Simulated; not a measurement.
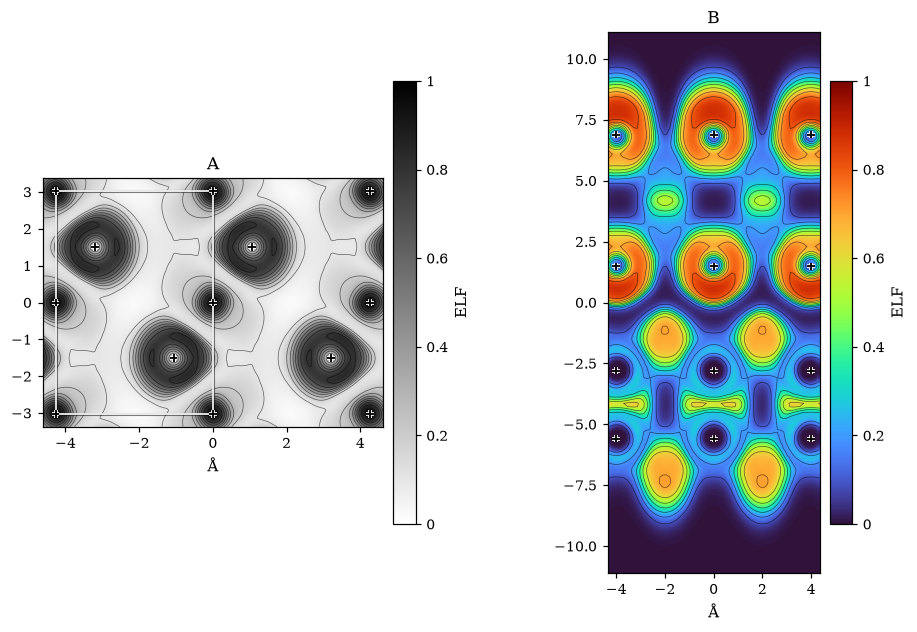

The electron localisation function of 2 systems, each on a plane through atoms (crosses mark nuclei in the plane).

These are results of DFT HSE06, scalar-relativistic, plane waves, PAW, not measurements.

System 1: Cu$_{2}$O, the (101) plane of the conventional cell. Space group Pn-3m; computed without spin polarisation.

```
Cu O
1.0
     4.26850    0.00000    0.00000
     0.00000    4.26850    0.00000
     0.00000    0.00000    4.26850
Cu O
4 2
Direct
  0.25000 0.25000 0.25000
  0.25000 0.75000 0.75000
  0.75000 0.75000 0.25000
  0.75000 0.25000 0.75000
  0.00000 0.00000 0.00000
  0.50000 0.50000 0.50000
```

System 2: InSe, the (100) plane of the calculation cell, a cut from vacuum to vacuum. 

```yaml
crystal:
  lattice:
    - [4.00000, 0.00000, 0.00000]
    - [-2.00000, 3.46410, 0.00000]
    - [0.00000, 0.00000, 51.20000]
  atoms:
    - { symbol: Se, position: [0.33333, 0.66667, 0.17496] }
    - { symbol: In, position: [0.00000, 0.00000, 0.20053] }
    - { symbol: In, position: [0.00000, 0.00000, 0.25507] }
    - { symbol: Se, position: [0.33333, 0.66667, 0.28058] }
    - { symbol: Se, position: [0.00000, 0.00000, 0.33859] }
    - { symbol: In, position: [0.66667, 0.33333, 0.36406] }
    - { symbol: In, position: [0.66667, 0.33333, 0.41860] }
    - { symbol: Se, position: [0.00000, 0.00000, 0.44418] }
```

Match each panel to its system.

Answer. Panel A is system 1, Cu$_{2}$O: the plane holds Cu and O. Cu–O (1.85 Å): the ELF peaks at about 0.85 in the valence shell of O, 0.6 Å from its nucleus, and is about 0.20 at the midpoint: no localised pair shows between them. Panel B is system 2, InSe: the plane holds In and Se. In–In (2.79 Å): the ELF reaches about 0.60 near the midpoint.

Of two timed runs behind this (HSE06 single point; inputs of 6 to 8 atoms), the shorter needed 40 s of wall time and the longer 7.8 min, on 4 to 8 threads of AMD EPYC 7R43 (Zen 3) or Intel Xeon Platinum 8259CL (Skylake/Cascade Lake). Launch command of the longer: `dft run input.yaml --threads 4 --pin off --max-ram 12288MiB --backend cpu --events-out ev --progress --plain --runs-dir out`. The hosts were shared, so the times are rough. The program was a development build.
